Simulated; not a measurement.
TlCl, space group Pm-3m (No. 221), a = 3.834 Å, b = 3.834 Å, c = 3.834 Å, α = 90.00°, β = 90.00°, γ = 90.00°

```tsv
site	Wyckoff	x	y	z
Tl	1a	0.0000	0.0000	0.0000
Cl	1b	0.5000	0.5000	0.5000
```

Source: a calculation's input that goes back to an entry of the Crystallography Open Database (an earlier step may have relaxed or displaced it).

Question: Describe the coordination of Tl.

Answer: TlCl8: an essentially ideal cube (coordination number 8, S = 0.00; next best hexagonal bipyramid, S = 8.4). Bonds: 8 × Tl–Cl 3.32 Å. The next neighbour, not counted, lies at 3.83 Å.

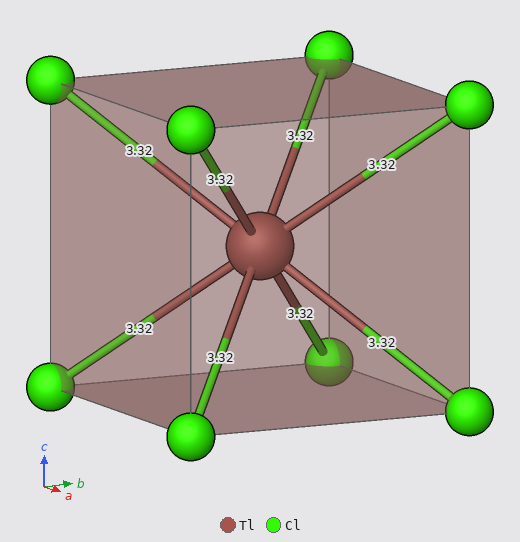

The polyhedron about Tl. Shape measures S are computed against regular polyhedra or, for capped shapes, the nearer of the equal-edge and equal-bond forms.

Timing: the calculation behind this (2 atoms in its input) took 8.6 s of wall time on one thread (processor not recorded). The program was a development build.
